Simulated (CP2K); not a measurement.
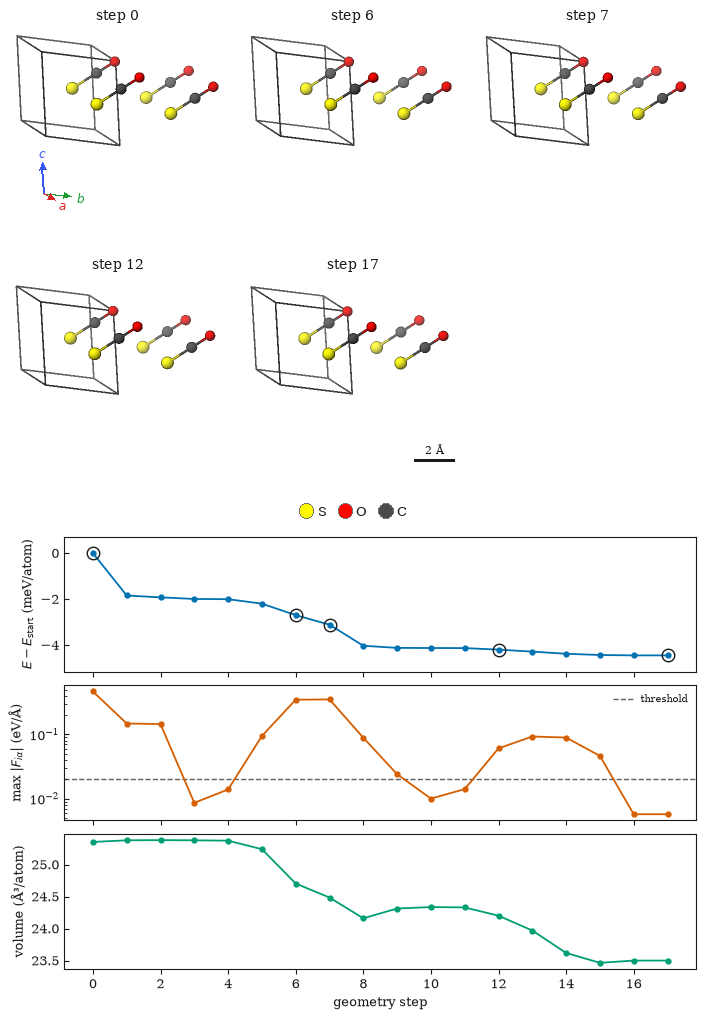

Frames of a relaxation of solid CSO (set up in R3m), marked on the history of the run. A ball-and-stick model of the cell of the calculation, repeated 2 × 2 × 1 with one cell outlined, seen slightly off an axis.

The run lets cell and atoms move.

Method: Kohn-Sham DFT of a periodic cell, PBEsol, GTH-PBE with UZH-DZVP basis in CP2K.

The input:
```
&GLOBAL
  PROJECT cso_vcrelax
  RUN_TYPE CELL_OPT
  PRINT_LEVEL LOW
&END GLOBAL
&FORCE_EVAL
  METHOD QS
  STRESS_TENSOR ANALYTICAL
  &DFT
    BASIS_SET_FILE_NAME BASIS_MOLOPT_UZH
    POTENTIAL_FILE_NAME POTENTIAL_UZH
    &MGRID
      CUTOFF 600
      REL_CUTOFF 60
      NGRIDS 4
    &END MGRID
    &QS
      METHOD GPW
      EPS_DEFAULT 1.0E-9
      EXTRAPOLATION USE_PREV_P
    &END QS
    &KPOINTS
      SCHEME MONKHORST-PACK 5 5 5
      GAMMA_CENTERED T
    &END KPOINTS
    &SCF
      SCF_GUESS ATOMIC
      EPS_SCF 1.0E-6
      MAX_SCF 100
      ADDED_MOS 12
      CHOLESKY OFF
      EPS_EIGVAL 1.0E-7
      &DIAGONALIZATION ON
        ALGORITHM STANDARD
      &END DIAGONALIZATION
      &MIXING ON
        METHOD BROYDEN_MIXING
        ALPHA 0.4
        BETA 1.5
        NBUFFER 8
      &END MIXING
      &SMEAR ON
        METHOD FERMI_DIRAC
        ELECTRONIC_TEMPERATURE 580.23
      &END SMEAR
    &END SCF
    &XC
      &XC_FUNCTIONAL
        &GGA_X_PBE_SOL
        &END GGA_X_PBE_SOL
        &GGA_C_PBE_SOL
        &END GGA_C_PBE_SOL
      &END XC_FUNCTIONAL
    &END XC
    &PRINT
      &KPOINTS ON
      &END KPOINTS
      &MULLIKEN ON
        &EACH
          CELL_OPT 0
        &END EACH
        ADD_LAST NUMERIC
      &END MULLIKEN
      &MO ON
        ENERGIES T
        OCCUPATION_NUMBERS T
        &EACH
          QS_SCF 0
          CELL_OPT 0
        &END EACH
        ADD_LAST NUMERIC
      &END MO
      &LOWDIN ON
        &EACH
          CELL_OPT 0
        &END EACH
        ADD_LAST NUMERIC
      &END LOWDIN
      &HIRSHFELD ON
        SHAPE_FUNCTION DENSITY
        &EACH
          CELL_OPT 0
        &END EACH
        ADD_LAST NUMERIC
      &END HIRSHFELD
    &END PRINT
  &END DFT
  &SUBSYS
    &CELL
      A 4.3083387848 0.0000000000 0.0000000000
      B -0.7285741614 4.2462881173 0.0000000000
      C -0.7285741614 -0.8642288334 4.1574116106
      PERIODIC XYZ
    &END CELL
    &COORD
      SCALED
      S   0.5410040000 0.5410040000 0.5410040000
      O   0.9914930000 0.9914930000 0.9914930000
      C   0.7977030000 0.7977030000 0.7977030000
    &END COORD
    &KIND S
      BASIS_SET DZVP-MOLOPT-PBE-GTH-q6
      POTENTIAL GTH-PBE-q6
    &END KIND
    &KIND O
      BASIS_SET DZVP-MOLOPT-PBE-GTH-q6
      POTENTIAL GTH-PBE-q6
    &END KIND
    &KIND C
      BASIS_SET DZVP-MOLOPT-PBE-GTH-q4
      POTENTIAL GTH-PBE-q4
    &END KIND
    &PRINT
      &ATOMIC_COORDINATES ON
      &END ATOMIC_COORDINATES
      &CELL ON
      &END CELL
    &END PRINT
  &END SUBSYS
  &PRINT
    &FORCES ON
    &END FORCES
    &STRESS_TENSOR ON
    &END STRESS_TENSOR
  &END PRINT
&END FORCE_EVAL
&MOTION
  &CELL_OPT
    OPTIMIZER BFGS
    MAX_ITER 40
    MAX_FORCE [eV*angstrom^-1] 0.02
    RMS_FORCE [eV*angstrom^-1] 0.02
    MAX_DR 1.0E-2
    RMS_DR 1.0E-2
    EXTERNAL_PRESSURE [bar] 0.0
    PRESSURE_TOLERANCE [bar] 500
    KEEP_SPACE_GROUP T
  &END CELL_OPT
  &PRINT
    &TRAJECTORY ON
    &END TRAJECTORY
    &CELL ON
    &END CELL
    &FORCES ON
    &END FORCES
    &STRESS ON
    &END STRESS
    &RESTART OFF
    &END RESTART
    &RESTART_HISTORY OFF
    &END RESTART_HISTORY
  &END PRINT
&END MOTION
```

Run as
```bash
OMP_NUM_THREADS=2 cp2k.psmp -i cso_vcrelax.inp -o cso_vcrelax.out
```

What happens along the run?

Answer. The energy falls by 4.5 meV per atom in 17 geometry steps. The largest force component goes from 0.47 to 0.0057 eV/Å. The atom that moves furthest relative to the cell is the S atom (0.056 Å along [−1 −1 −1]). By element the largest moves are S 0.056 Å, O 0.049 Å, C 0.006 Å. The volume changes by −7.3 %, with a = b = c 4.308 → 4.206 Å (−2.4 %), α 99.7° → 100.0°, β 99.7° → 100.1°, γ 99.7° → 100.1°. Near-neighbour distances that change, for instance: C–S 1.558 → 1.571 Å, C–O 1.176 → 1.182 Å. The space group stays R3m (No. 160). From step 0 to 6: S and O atoms move most (0.02 Å), volume −2.6 %, energy −2.7 meV per atom. From step 6 to 7: volume −0.9 %, energy −0.4 meV per atom. From step 7 to 12: volume −1.2 %, energy −1.1 meV per atom. From step 12 to 17: the S atom moves most (0.02 Å), volume −2.9 %, energy −0.3 meV per atom.

| step | E − E(0), meV/atom | largest force component, eV/Å | pressure, GPa | volume, Å³/atom |
| --- | --- | --- | --- | --- |
| 0 | 0.00 | 0.4671 | 1.03 | 25.353 |
| 1 | -1.84 | 0.1482 | -0.01 | 25.379 |
| 2 | -1.93 | 0.1451 | -0.18 | 25.382 |
| 3 | -2.00 | 0.0086 | -0.23 | 25.378 |
| 4 | -2.00 | 0.0139 | -0.22 | 25.373 |
| 5 | -2.20 | 0.0948 | -0.04 | 25.240 |
| 6 | -2.70 | 0.3481 | 0.45 | 24.703 |
| 7 | -3.11 | 0.3513 | 0.51 | 24.484 |
| 8 | -4.03 | 0.0889 | -0.01 | 24.160 |
| 9 | -4.12 | 0.0240 | -0.09 | 24.313 |
| 10 | -4.13 | 0.0100 | -0.07 | 24.335 |
| 11 | -4.13 | 0.0141 | -0.06 | 24.330 |
| 12 | -4.20 | 0.0608 | 0.02 | 24.201 |
| 13 | -4.29 | 0.0930 | 0.10 | 23.969 |
| 14 | -4.38 | 0.0895 | 0.13 | 23.618 |
| 15 | -4.43 | 0.0463 | 0.06 | 23.464 |
| 16 | -4.45 | 0.0057 | -0.02 | 23.499 |
| 17 | -4.45 | 0.0057 |  | 23.499 |

Timing: the PBEsol cell relaxation behind this (3 atoms in its input) took 71 s on 2 threads of Arm Neoverse V2. The host was shared with other jobs, which can slow a run.
